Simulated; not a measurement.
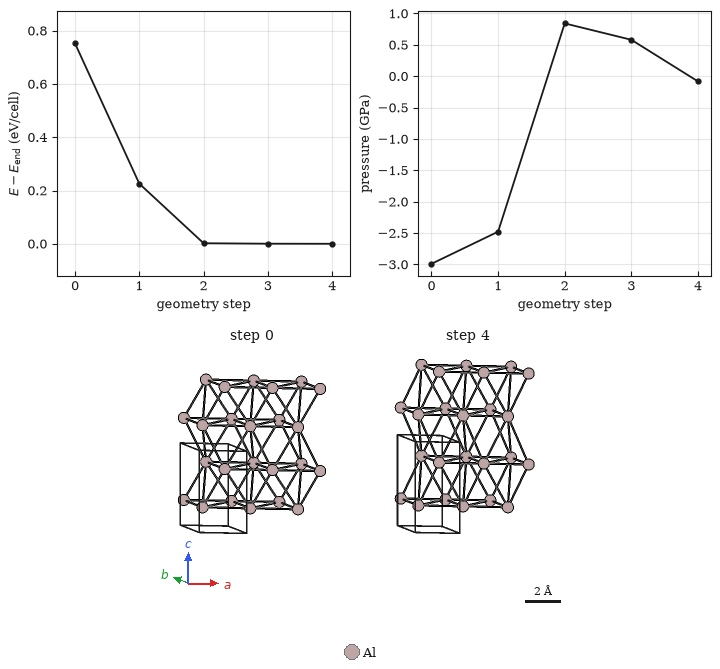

First and last geometry of a relaxation of a crystal of Al (set up in P6_3/mmc) (coarse preliminary run), with the history of the run. The picture is a ball-and-stick view of the cell of the calculation, repeated 3 × 2 × 2 with one cell outlined, seen slightly off an axis.

Case: as before, with the keys of group occ set back to the reference's.

Computed with DFT PBE, scalar-relativistic, plane waves, PAW.

Input file:
```yaml
crystal:
  lattice:
    - [2.8124553515, 0.0, 0.0]
    - [-1.4062276757, 2.4356577814, 0.0]
    - [0.0, 0.0, 4.86685]
  atoms:
    - { symbol: Al, position: [0.6666666667, 0.3333333333, 0.75] }
    - { symbol: Al, position: [0.3333333333, 0.6666666667, 0.25] }
basis:
  ecutwfc: 420
kpoints:
  mp_grid: { grid: [3, 3, 1] }
hamiltonian:
  xc: pbe
  dispersion: none
scf:
  occupations: { method: gaussian, width: 0.1 }
  max_iter: 82
output:
  forces: true
  stress: true
  eigenvalues: true
relax:
  adjacent_minimum: "off"
  f_tol: 0.006
  max_steps: 5
  cell: {}
```

Command:
```bash
dft run input.yaml --threads 1 --pin off --max-ram 1331MiB --backend cpu --events-out ev --progress --plain --runs-dir out
```

What do the curves and the structures tell?

The relaxation stopped without meeting its thresholds, so the last structure isn't shown to be converged. It used up its limit of 5 steps. Over 4 geometry steps the energy falls by 0.752 eV per cell of the calculation. All forces vanish by symmetry, so only the cell relaxes. The pressure goes from −2.99 to −0.08 GPa. The atoms keep their places relative to the cell (all moves are under 0.005 Å). The volume changes by −2.6 %, with a = b 2.812 → 2.638 Å (−6.2 %), c 4.867 → 5.387 Å (+10.7 %). Some distances before and after: Al1–Al1 2.812 → 2.638 Å, Al1–Al2 2.925 → 3.094 Å. The space group stays P6_3/mmc (No. 194). The run took about 2.8 core-seconds on a shared host.

Limits of the set-up: the k-point mesh may be coarse for a cell with partly filled bands.
